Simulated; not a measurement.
# Te2Pt: energy over volume and cell shape

A grid of calculations on Te₂Pt (P-3m1, No. 164; 3 atoms in the cell), to see where the energy is lowest and how it rises around there.

The COD entry's cell or inner coordinates are ideal or old and differ from later refinements, so a difference from it is no clean test against experiment.

Method: DFT LDA, scalar-relativistic, plane waves, PAW.

18 further runs of the same task are left out: 18 set aside as unsound or not needed.

**Experimental background.**

From “Transport properties of semimetallic transition metal dichalcogenides”, 2018, arxiv:1807.08227, for a bulk crystal of Te2Pt: lattice constant a 4.0257 Å; lattice constant c 5.2235 Å.

The runs below are set against these values where they give the same quantity.

## 1. The system as given

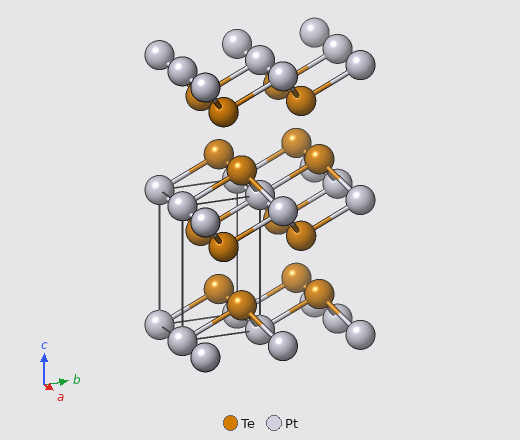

The starting structure, seen slightly off an axis (tellurium orange, platinum light grey). 2×2×2 cells are drawn. Atoms on the faces are drawn again on the opposite ones.

Coordinates:

```
CELL_PARAMETERS angstrom
4.01800 0.00000 0.00000
-2.00900 3.47969 0.00000
0.00000 0.00000 5.21200
ATOMIC_POSITIONS crystal
Te 0.33333 0.66667 0.25000
Te 0.66667 0.33333 0.75000
Pt 0.00000 0.00000 0.00000
```

The structure comes from the Crystallography Open Database.

## 2. Probe: one point at the start

input.yaml reads:

```yaml
crystal:
  lattice:
    - [4.0179999686, 0.0, 0.0]
    - [-2.0089999843, 3.4796900453, 0.0]
    - [0.0, 0.0, 5.212]
  atoms:
    - { symbol: Te, position: [0.3333333333, 0.6666666667, 0.25] }
    - { symbol: Te, position: [0.6666666667, 0.3333333333, 0.75] }
    - { symbol: Pt, position: [0.0, 0.0, 0.0] }
basis:
  ecutwfc: 420
kpoints:
  mp_grid: { grid: [6, 6, 4] }
hamiltonian:
  xc: lda
  pseudopotentials: { kind: paw, paw: { folder: soft_1 } }
scf:
  occupations: { method: gaussian, width: 0.1 }
output:
  forces: true
  stress: true
  eigenvalues: true
```

Run with:

```bash
> dft run input.yaml --threads 1 --pin off --max-ram 2048MiB --backend cpu --events-out ev --progress --plain --runs-dir out
```

Log, shortened:

```text
[...]
SCF converged after 7 iterations
Free energy (F): -25902.043215 eV
[...]
E sigma→0 (E₀):  -25902.041128 eV
Entropy (-TS):   -0.004173 eV (-1.391 meV/atom)
Fermi energy:    13.666718 eV
[...]
--- Forces (eV/Å), atoms counted from 1 ---
  atom   1  Te     0.00000000    -0.00000000     0.56160137
  atom   2  Te    -0.00000000     0.00000000    -0.56160137
  atom   3  Pt    -0.00000000    -0.00000000     0.00000000
[...]
--- Stress (GPa, compression-positive) ---
        1.169875      -0.000000      -0.000000
       -0.000000       1.169875       0.000000
       -0.000000       0.000000       1.191240
  P = ⅓ Tr σ = 1.1770 GPa (11.770 kbar)
--- Band table (eV; the first three rows and the last of 24) ---
[...]
```

It took 5.5 s on 1 thread of Arm Neoverse N1, shared host; peak memory 0.33 GiB.

From the probe: pressure 1.2 GPa, largest force 0.56 eV/Å, gap on this mesh none (metal). By this gap the next run takes a mesh of 12×12×8.

(Continued in part 2 of 3.)
